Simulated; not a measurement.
## Phonon calculation, with input and output: MnAs (part 2 of 2)

MnAs (4 atoms in the cell); DFT, PBEsol, plane waves, PAW, spin-polarised; cutoff 349.7 eV, 10×10×6 k-mesh, Fermi–Dirac smearing of 0.1 eV, collinear spins. The structure derives from an entry of the Crystallography Open Database. The settings are looser than a standard set-up, so the numbers are not reference values.

Geometry of the input (Å; fractional positions):
```
3.5708  0.0000  0.0000
-1.7854  3.0924  0.0000
0.0000  0.0000  5.3363
Mn 0.0000  0.0000  0.0000
Mn 0.0000  0.0000  0.5000
As 0.3333  0.6667  0.2500
As 0.6667  0.3333  0.7500
```

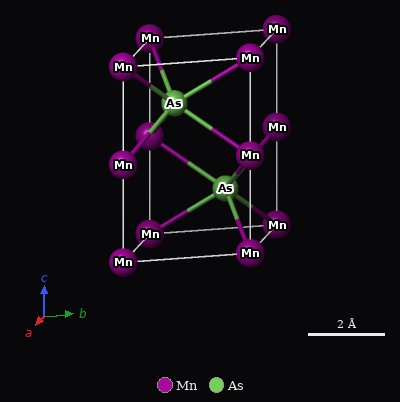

**Figure 1.** The structure (ball-and-stick view of the cell of the calculation, seen slightly off an axis).

**The program's output, continued**
```
SCF iter   1: F=—  HF=-17364.462365 eV  |F-HF|=—  |Δ(HF+E_count)|=         —  Δρ=6.57e-5 (↑6.00e-5 ↓6.57e-5)  dr2=5.67e-6  dr2_m=5.32e-7  M=4.820 μB ∫|m|=5.343 μB  β_m=0.30  ethr=7.12e-9  ⟨swp⟩=2.0  Hψ=62338  notcnv=0  defer=5
preconditioner: auto → Kerker (q_TF=auto, 2.737 Å⁻¹)  [metal: Δε(μ)=0.018 eV  Ē_g=7.945 eV  σ=0.100 eV  W_gap=0.05  n_scr=22 (ndim 8)  ℏωp=23.7 eV  f_vac=0.000  D(μ)=2.99/eV (n_scr^D=22)]
spin=Collinear: Kerker preconditioning applied to the charge; magnetization (m = ρ↑ − ρ↓) channel mixes plain (no charge-response kernel on spin).
SCF iter   2: F=—  HF=-17364.462364 eV  |F-HF|=—  |Δ(HF+E_count)|=   2.91e-7  Δρ=5.08e-5 (↑4.63e-5 ↓5.08e-5)  dr2=3.62e-6  dr2_m=3.09e-7  M=4.820 μB ∫|m|=5.343 μB  β_m=0.65  ethr=7.12e-9  ⟨swp⟩=1.0  Hψ=15996  notcnv=0  defer=5
SCF iter   3: F=—  HF=-17364.462364 eV  |F-HF|=—  |Δ(HF+E_count)|=   6.47e-7  Δρ=5.11e-6 (↑4.35e-6 ↓5.11e-6)  dr2=3.07e-8  dr2_m=1.68e-9  M=4.820 μB ∫|m|=5.343 μB  β_m=0.82  ethr=6.04e-9  ⟨swp⟩=2.0  Hψ=20767  notcnv=0  defer=5
SCF iter   4: F=—  HF=-17364.462364 eV  |F-HF|=—  |Δ(HF+E_count)|=  7.39e-10  Δρ=1.96e-6 (↑1.96e-6 ↓1.90e-6)  dr2=6.08e-9  dr2_m=3.02e-10  M=4.820 μB ∫|m|=5.343 μB  β_m=0.91  ethr=5.11e-11  ⟨swp⟩=2.0  Hψ=25435  notcnv=0  defer=5
SCF iter   5: F=—  HF=-17364.462364 eV  |F-HF|=—  |Δ(HF+E_count)|=   1.96e-9  Δρ=3.33e-6 (↑3.33e-6 ↓2.60e-6)  dr2=1.74e-8  dr2_m=1.11e-10  M=4.820 μB ∫|m|=5.343 μB  β_m=0.65  ethr=1.01e-11  ⟨swp⟩=2.0  Hψ=28430  notcnv=0  defer=5  recentre
SCF iter   6: F=—  HF=-17364.462364 eV  |F-HF|=—  |Δ(HF+E_count)|=   2.72e-9  Δρ=3.17e-7 (↑3.17e-7 ↓2.84e-7)  dr2=1.56e-10  dr2_m=9.77e-12  M=4.820 μB ∫|m|=5.343 μB  β_m=0.82  ethr=1.01e-11  ⟨swp⟩=2.0  Hψ=27810  notcnv=0  defer=5
SCF iter   7: F=—  HF=-17364.462364 eV  |F-HF|=—  |Δ(HF+E_count)|=  1.46e-11  Δρ=8.40e-8 (↑7.64e-8 ↓8.40e-8)  dr2=1.39e-11  dr2_m=2.33e-13  M=4.820 μB ∫|m|=5.343 μB  β_m=0.80  ethr=1.00e-12  ⟨swp⟩=1.0  Hψ=15997  notcnv=0  defer=5
SCF iter   8: F=-17364.462364 eV  HF=-17364.462364 eV  |F-HF|=0.00e0  |Δ(HF+E_count)|=  3.64e-12  Δρ=2.98e-8 (↑2.71e-8 ↓2.98e-8)  dr2=1.73e-12  dr2_m=1.93e-14  M=4.820 μB ∫|m|=5.343 μB  ethr=1.00e-12  ⟨swp⟩=5.1  Hψ=61395  notcnv=0
SCF 4 converged in 8 iterations: F = -17364.462364 eV  dr2 = 1.73e-12
Symmetry: 6 space group operations
k-points: 72 of 600 (time reversal used)
iter 1 solved again at ethr=1.95e-7 eV; its pass at ethr=3.10e-3 eV (dr2=1.17e-4 eV) is discarded
SCF iter   1: F=—  HF=-17364.462375 eV  |F-HF|=—  |Δ(HF+E_count)|=         —  Δρ=3.19e-4 (↑5.84e-5 ↓3.19e-4)  dr2=1.24e-4  dr2_m=1.37e-5  M=4.820 μB ∫|m|=5.343 μB  β_m=0.30  ethr=1.95e-7  ⟨swp⟩=2.0  Hψ=19811  notcnv=0  defer=2
preconditioner: auto → Kerker (q_TF=auto, 2.737 Å⁻¹)  [metal: Δε(μ)=0.017 eV  Ē_g=7.945 eV  σ=0.100 eV  W_gap=0.04  n_scr=22 (ndim 8)  ℏωp=23.7 eV  f_vac=0.000  D(μ)=2.99/eV (n_scr^D=22)]
spin=Collinear: Kerker preconditioning applied to the charge; magnetization (m = ρ↑ − ρ↓) channel mixes plain (no charge-response kernel on spin).
SCF iter   2: F=—  HF=-17364.462380 eV  |F-HF|=—  |Δ(HF+E_count)|=   4.74e-6  Δρ=2.94e-4 (↑2.94e-4 ↓1.24e-4)  dr2=9.24e-5  dr2_m=4.23e-6  M=4.820 μB ∫|m|=5.343 μB  β_m=0.25  ethr=1.95e-7  ⟨swp⟩=1.5  Hψ=5650  notcnv=0  defer=2
SCF iter   3: F=—  HF=-17364.462374 eV  |F-HF|=—  |Δ(HF+E_count)|=   5.65e-6  Δρ=1.56e-4 (↑8.39e-5 ↓1.56e-4)  dr2=2.07e-5  dr2_m=6.66e-6  M=4.820 μB ∫|m|=5.343 μB  β_m=0.20  ethr=1.54e-7  ⟨swp⟩=1.0  Hψ=5547  notcnv=0  defer=2
SCF iter   4: F=—  HF=-17364.462366 eV  |F-HF|=—  |Δ(HF+E_count)|=   8.57e-6  Δρ=7.91e-5 (↑7.91e-5 ↓6.84e-5)  dr2=3.17e-6  dr2_m=2.56e-6  M=4.820 μB ∫|m|=5.343 μB  β_m=0.45  ethr=3.44e-8  ⟨swp⟩=1.0  Hψ=5536  notcnv=0  defer=2
SCF iter   5: F=—  HF=-17364.462369 eV  |F-HF|=—  |Δ(HF+E_count)|=   3.62e-6  Δρ=1.28e-5 (↑7.84e-6 ↓1.28e-5)  dr2=1.53e-7  dr2_m=4.43e-8  M=4.820 μB ∫|m|=5.343 μB  β_m=0.70  ethr=5.29e-9  ⟨swp⟩=2.0  Hψ=7168  notcnv=0  defer=2
SCF iter   6: F=—  HF=-17364.462369 eV  |F-HF|=—  |Δ(HF+E_count)|=   1.44e-9  Δρ=5.55e-6 (↑2.30e-6 ↓5.55e-6)  dr2=5.95e-8  dr2_m=2.09e-9  M=4.820 μB ∫|m|=5.343 μB  β_m=0.85  ethr=2.54e-10  ⟨swp⟩=2.0  Hψ=6328  notcnv=0  defer=2
SCF iter   7: F=—  HF=-17364.462369 eV  |F-HF|=—  |Δ(HF+E_count)|=  2.69e-10  Δρ=4.17e-6 (↑4.02e-6 ↓4.17e-6)  dr2=5.03e-8  dr2_m=1.46e-10  M=4.820 μB ∫|m|=5.343 μB  β_m=0.66  ethr=9.92e-11  ⟨swp⟩=1.4  Hψ=5615  notcnv=0  defer=2
SCF iter   8: F=—  HF=-17364.462369 eV  |F-HF|=—  |Δ(HF+E_count)|=   2.60e-9  Δρ=1.86e-6 (↑1.86e-6 ↓1.68e-6)  dr2=1.08e-8  dr2_m=2.11e-11  M=4.820 μB ∫|m|=5.343 μB  β_m=0.60  ethr=8.38e-11  ⟨swp⟩=1.2  Hψ=5572  notcnv=0  defer=2
SCF iter   9: F=—  HF=-17364.462369 eV  |F-HF|=—  |Δ(HF+E_count)|=  4.73e-10  Δρ=5.67e-7 (↑2.13e-7 ↓5.67e-7)  dr2=2.98e-10  dr2_m=2.87e-11  M=4.820 μB ∫|m|=5.343 μB  β_m=0.80  ethr=1.79e-11  ⟨swp⟩=1.0  Hψ=5545  notcnv=0  defer=2
SCF iter  10: F=—  HF=-17364.462369 eV  |F-HF|=—  |Δ(HF+E_count)|=  3.64e-11  Δρ=1.92e-7 (↑1.90e-7 ↓1.92e-7)  dr2=1.46e-10  dr2_m=2.52e-13  M=4.820 μB ∫|m|=5.343 μB  β_m=0.85  ethr=1.00e-12  ⟨swp⟩=1.5  Hψ=5827  notcnv=0  defer=2
SCF iter  11: F=—  HF=-17364.462369 eV  |F-HF|=—  |Δ(HF+E_count)|=    0.00e0  Δρ=2.01e-7 (↑1.73e-7 ↓2.01e-7)  dr2=1.20e-10  dr2_m=2.37e-13  M=4.820 μB ∫|m|=5.343 μB  β_m=0.88  ethr=1.00e-12  ⟨swp⟩=1.0  Hψ=5536  notcnv=0  defer=2
SCF iter  12: F=-17364.462369 eV  HF=-17364.462369 eV  |F-HF|=1.46e-11  |Δ(HF+E_count)|=  7.28e-12  Δρ=4.06e-8 (↑3.97e-8 ↓4.06e-8)  dr2=5.38e-12  dr2_m=1.72e-14  M=4.820 μB ∫|m|=5.343 μB  ethr=1.00e-12  ⟨swp⟩=3.6  Hψ=21306  notcnv=0
SCF 5 converged in 12 iterations: F = -17364.462369 eV  dr2 = 5.38e-12
SCF converged after 7 iterations
Magnetization: 4.8196 μB (32.4098 up, 27.5902 down)
Absolute magnetization: 5.3373 μB (∫|ρ↑−ρ↓|, with the PAW one-centre terms)
Spin contamination: 0.1303 ħ² per cell (⟨S²⟩ above its minimum at these occupations)
Per-site moments (μB) at R_I (Å): [(2.3825470551797294, 1.0129263250498477), (2.3825470551797316, 1.0129263250498477), (-0.07939265805357466, 1.0129263250498477), (-0.0793926580535744, 1.0129263250498477)]
Free energy (F): -17364.462393 eV
Harris-Foulkes:  -17364.462393 eV  (|F-HF|=7.28e-12)
Internal energy: -17364.361824 eV  (E = F + TS)
E sigma→0 (E₀):  -17364.412109 eV
Entropy (-TS):   -0.100569 eV (-25.142 meV/atom)
Fermi energy:    15.587929 eV
--- Per-component energies (eV) ---
  E_band       = -780.834265
  E_kinetic    = 825.515098
  E_local      = -6610.677147  (includes V_loc(G=0)·N_el)
  E_nonlocal   = -843.555439
  E_hartree    = 3222.691387
  E_xc         = -386.295056
  E_vxc        = -453.050940  (∫ρ·V_xc dr)
  E_paw        = -6133.246205  (= ΣΔE_a)
  E_vpaw       = -144.448544  (= ΣTr[D̂ρ^β])
  E_aug_tail   = 0.000122  (compensation charges beyond the density's cutoff)
  E_ewald      = -7441.066742
  E_core_change = 2.272158  (= ΣΔE_core)
  E_smearing   = -0.100569  (= −TS)
  E_closure    = 0.000000  (closes the sum)
  Σ components = -17364.462393   (vs F -17364.462393, Δ=0.00e0)
--- Forces (eV/Å), atoms counted from 1 ---
  atom   1  Mn     0.00000000     0.00000000     0.00000000
  atom   2  Mn     0.00000000     0.00000000     0.00000000
  atom   3  As     0.00000000    -0.00000000     0.00000000
  atom   4  As    -0.00000000     0.00000000     0.00000000
  max |Σ_I F_I| component: 1.58e-30 eV/Å
--- Band table (eV; the first three rows and the last of 112) ---
  k-point 0 ↑: bands = ["-64.7171", "-64.6959", "-33.6753", "-33.6753", "-33.6544", "-33.6544", "-33.5787", "-33.3761", "-20.3003", "-20.3003", "-20.2879", "-20.2879", "-20.2847", "-20.2834", "-20.2751", "-20.2751", "-20.2722", "-20.2722", "1.4614", "4.7301", "8.4809", "11.0962", "11.0962", "12.0876", "12.7713", "12.7713", "13.1526", "13.1526", "14.3171", "14.3171", "16.0680", "16.3172", "16.3172", "17.6754", "19.3147", "19.3147", "19.5706", "22.5142", "22.7667"]
  k-point 1 ↑: bands = ["-64.7158", "-64.6973", "-33.6741", "-33.6741", "-33.6557", "-33.6557", "-33.5652", "-33.3900", "-20.2994", "-20.2994", "-20.2887", "-20.2887", "-20.2847", "-20.2836", "-20.2749", "-20.2749", "-20.2724", "-20.2724", "1.5943", "4.2859", "9.0844", "11.1959", "11.1959", "12.1381", "12.8399", "12.8399", "12.9639", "12.9639", "14.0772", "14.0772", "15.8294", "16.7238", "16.7238", "17.0062", "19.2164", "19.2164", "19.8721", "22.8040", "22.8040"]
  k-point 2 ↑: bands = ["-64.7118", "-64.7012", "-33.6700", "-33.6700", "-33.6595", "-33.6595", "-33.5285", "-33.4270", "-20.2971", "-20.2971", "-20.2910", "-20.2910", "-20.2845", "-20.2838", "-20.2743", "-20.2743", "-20.2729", "-20.2729", "1.9874", "3.4326", "10.3569", "11.4879", "11.4879", "12.1445", "12.4872", "12.4872", "13.0347", "13.0347", "13.6859", "13.6859", "15.3521", "15.7936", "17.5309", "17.5309", "18.8975", "18.8975", "20.6458", "22.8847", "22.9801"]
  k-point 55 ↓: bands = ["-62.0891", "-62.0891", "-31.0538", "-31.0538", "-31.0442", "-31.0442", "-31.0412", "-31.0412", "-20.3122", "-20.3122", "-20.3106", "-20.3106", "-20.3000", "-20.3000", "-20.2896", "-20.2896", "-20.2881", "-20.2881", "4.4130", "4.4130", "9.8319", "9.8319", "10.9836", "10.9836", "13.0491", "13.0491", "15.5368", "15.5368", "15.8845", "15.8845", "16.5295", "16.5295", "17.0361", "17.0361", "20.0996", "20.0996", "22.5558", "22.5558", "24.4672"]
--- Phonons: 3 displaced members + reference (amplitude 0.0025 Å, Σ member SCF iterations 31) ---
  symmetry images taken by strict's conditions (phonons.symmetry_images: auto; settled by no image being taken that strict refuses)
  ASR residual: 1.891e-4 → 0.000e0 eV/Å²; symmetrization residual: 5.354e-5 eV/Å²
  largest component of a force at the reference: 9.3e-18 eV/Å
  ASR residual per site (eV/Å²): 1.89e-4 1.89e-4 8.39e-5 8.39e-5
  Γ frequencies (cm⁻¹): 0.00 0.00 0.00 184.59 195.82 195.82 207.02 207.02 223.80 264.54 269.05 269.05
  density of states and harmonic sums: on the 20×20×12 q-mesh, interpolated from the force constants of a 1×1×1 supercell (no non-analytic term)
  largest difference from the sums on the solved wave vectors: F 4.86e-1 eV, S 7.45e-4 and C_V 2.58e-4 eV/K
  zero-point energy: 0.141989 eV/cell   skipped modes (ω ≤ 0): 3   left out of the sums: 5.21e-5 of the cell's modes: C_V's classical limit lies that fraction below 3 k_B per atom; for a crystal, a wire or a layer, F and S can be off by more, and a phonons.interpolated_qmesh denser along its periods is the remedy for the sampling
```

**Results in brief**

- outcome: converged
- space group (tolerance 0.01 Å): P6₃/mmc (194)
- electrons treated: 60
- free energy: −17364.4624 eV
- Fermi energy: 15.588 eV
- net moment of the cell: 4.82 μB
- integrated absolute moment: 5.34 μB
- largest force (length of the vector): under 0.001 eV/Å
- hardware: 2 threads of Arm Neoverse V1, 24 GiB of memory available, shared host
- wall time: 89 s (CPU time 2.9 min)
- peak memory: 0.84 GiB

**Remarks**

Settings noted for this run: basis.ecutwfc = "25.7 Ry", basis.xc_grid = 4. These settings are looser than, or depart from, a standard set-up, so the numbers are not reference values for this system. Warnings of the run: the cutoff is below the recommended one.
